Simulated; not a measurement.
Au: several calculations on one system

**1. Relaxation**

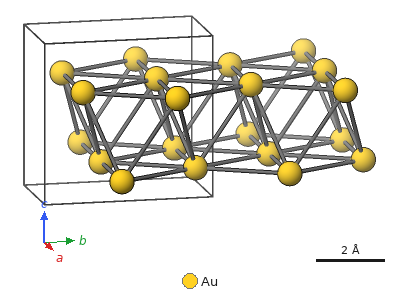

Solid Au (set up in Cmcm), before the relaxation. The picture is a ball-and-stick view of the conventional cell (2 times the calculation's cell), repeated 2 × 2 × 1 with one cell outlined, seen slightly off an axis. Lengths and directions refer to the drawn axes.

Method: DFT PBEsol, scalar-relativistic, plane waves, PAW.

Input
```yaml
crystal:
  lattice:
    - [1.411309965, -2.555933025, 0.0]
    - [1.411309965, 2.555933025, 0.0]
    - [0.0, 0.0, 4.89316961]
  atoms:
    - { symbol: Au, position: [0.66532797, 0.33467203, 0.25] }
    - { symbol: Au, position: [0.33467203, 0.66532797, 0.75] }
basis:
  ecutwfc: 420
kpoints:
  mp_grid: { grid: [16, 16, 10] }
hamiltonian:
  xc: pbesol
scf:
  occupations: { method: gaussian, width: 0.1 }
output:
  forces: true
  stress: true
  eigenvalues: true
relax:
  adjacent_minimum: "off"
  f_tol: 0.005
  max_steps: 80
  cell: { stress_tol: 0.05 }
```

Run as
```bash
dft run input.yaml --threads 2 --pin off --max-ram 5120MiB --backend cpu --events-out ev --progress --plain --runs-dir out
```

Q: Predict the outcome.

A: The largest moves relative to the cell, 0.007 Å, are those of Au1 and Au2. Au2 goes along −b. The drawn cell changes as follows: a 2.823 → 2.820 Å (−0.1 %), b 5.112 → 5.034 Å (−1.5 %), c 4.893 → 4.801 Å (−1.9 %); the volume changes by −3.5 %. Among the contacts that change: Au1–Au2 2.974 → 2.913 Å, Au1–Au2 (another image) 2.954 → 2.916 Å, Au1–Au1 2.920 → 2.885 Å. The space group stays Cmcm (No. 63). The energy falls by 11.5 meV per atom in 3 accepted moves (5 points after the start). Largest force component: 0.0081 eV/Å at the start, 0.0016 eV/Å at the end. Pressure: −5.26 GPa at the start and 0.02 GPa at the end. The line search rejected the trial step at point 1 of the run, counted from 0. At 1 point the geometry stayed and the basis and grid were re-selected for the new cell (energy shift of 0.2 meV per atom at most each time).

History of the run:

```
step  E − E(0), meV/atom  largest force component, eV/Å  pressure, GPa  volume, Å³/atom                      note
   0                0.00                         0.0081          -5.26           17.651                          
   1               49.85                         0.0010          16.85           15.754                  rejected
   2              -11.03                         0.0103          -0.98           17.148                          
   3              -11.67                         0.0028          -0.02           17.042                          
   4              -11.68                         0.0017           0.01           17.038                          
   5              -11.50                         0.0016           0.02           17.038  same geometry, new basis
```

The end point in the same view:

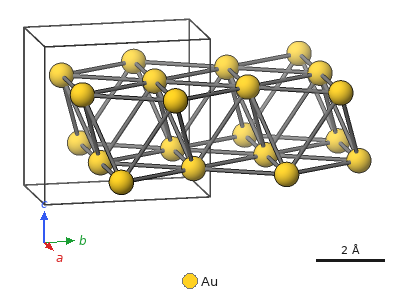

**2. Scan**

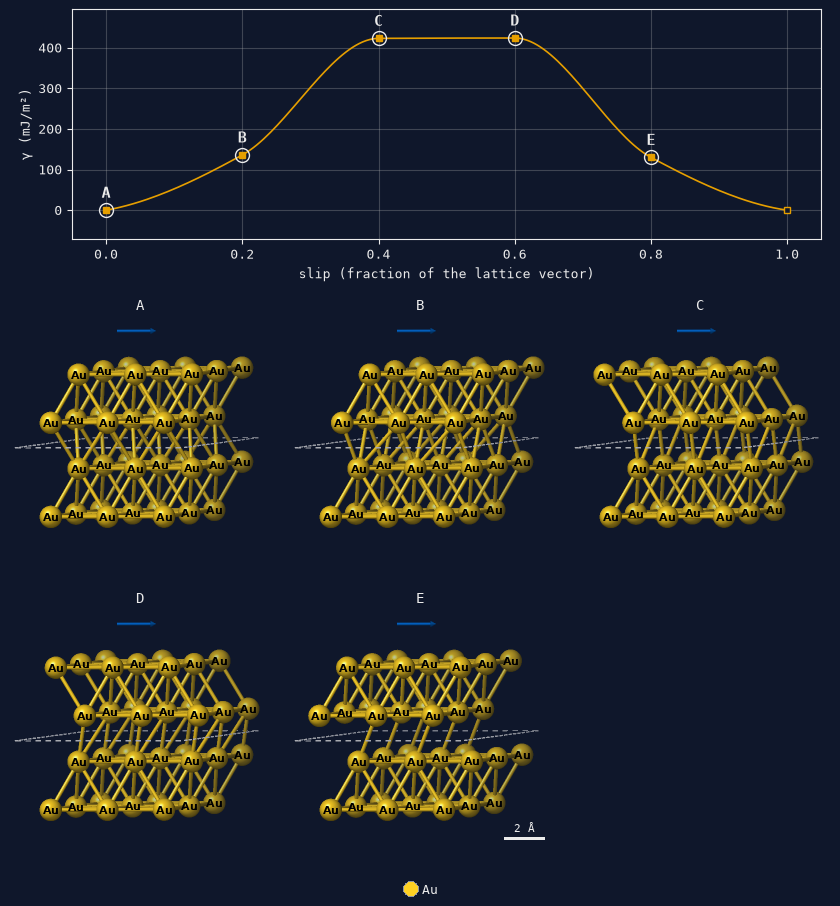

Energy scan for solid Au (Cmcm), in which the crystal above a cut along the (0 0 1) plane of the conventional cell (between a plane of Au below and one of Au above, 2.40 Å apart) is slid rigidly by fractions of an in-plane lattice vector 2.89 Å long (a generalised stacking fault). One cut stands in each cell, which starts 9.6 Å high; nothing is relaxed, and the dashed outline marks the cut, the arrow on top the direction of slip. The lettered frames are marked on the plot. Hollow markers are points alike by symmetry, not computed again. Style: ball-and-stick. Shown: the layers on both sides of the cut, from the side, nearly along the cut plane.

These are results of an electronic-structure code, DFT PBEsol, scalar-relativistic, plane waves, PAW, not measurements. Set-up: plane-wave cutoff 420 eV; k-point mesh 23 × 24 × 6; occupations gaussian; smearing width 0.15 eV; no spin polarisation. Energies (free energies at the smearing named) are counted from the relaxed crystal.

Read off the main features of the energy profile.

Answer. The curve starts and ends at zero, since a full lattice vector restores the crystal. Its highest computed point is 424 mJ/m² at slip 0.60. The points are too sparse to place its extrema closely. Relaxation across the fault would lower the values.

**3. Scan**

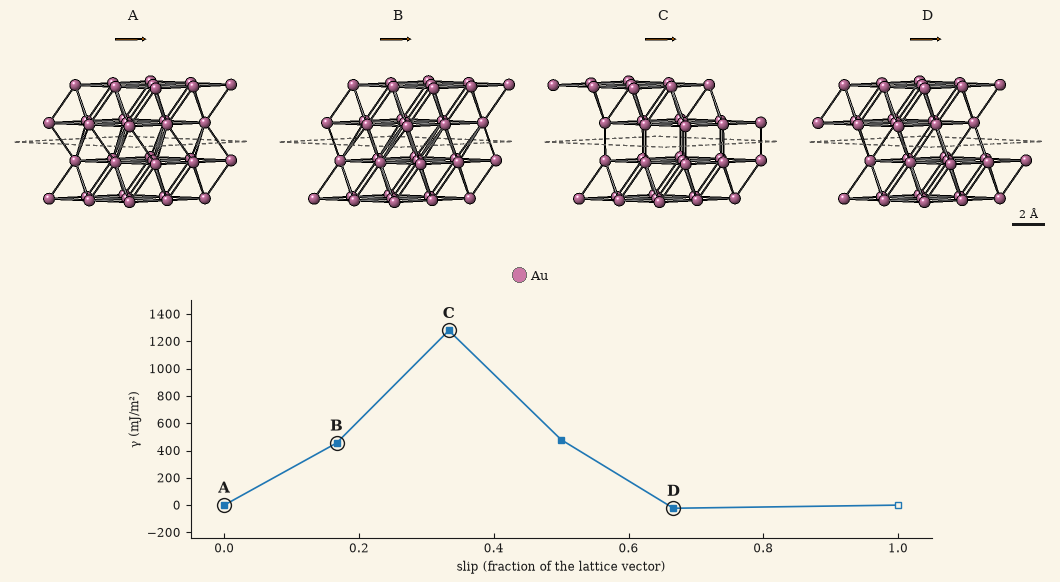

Solid Au (Cmcm): the crystal above a cut along the (0 0 1) plane of the conventional cell (between a plane of Au below and one of Au above, 2.40 Å apart) is slid rigidly by fractions of an in-plane lattice vector 4.92 Å long (a generalised stacking fault). One cut stands in each cell, which starts 9.6 Å high; nothing is relaxed, and the dashed outline marks the cut, the arrow on top the direction of slip. The lettered frames are marked on the plot. Hollow markers are points alike by symmetry, not computed again. The picture is a ball-and-stick view of the layers on both sides of the cut, seen from the side, nearly along the cut plane.

The calculation used DFT PBEsol, scalar-relativistic, plane waves, PAW. Set-up: plane-wave cutoff 420 eV; k-point mesh 23 × 24 × 6; occupations gaussian; smearing width 0.15 eV; no spin polarisation. Energies (free energies at the smearing named) are counted from the relaxed crystal.

> What does the scan show?

The curve starts and ends at zero, since a full lattice vector restores the crystal. Its highest computed point is 1280 mJ/m² at slip 0.333. The points are too sparse to place its extrema closely. Relaxation across the fault would lower the values.

Timing: 9 of the runs behind this (PBEsol single point; inputs of 4 atoms) took 66 s to 2.6 min of wall time each (median 99 s), on 2 threads of AMD EPYC 7R43 (Zen 3). The hosts were shared, so the times are rough. The program was a development build.
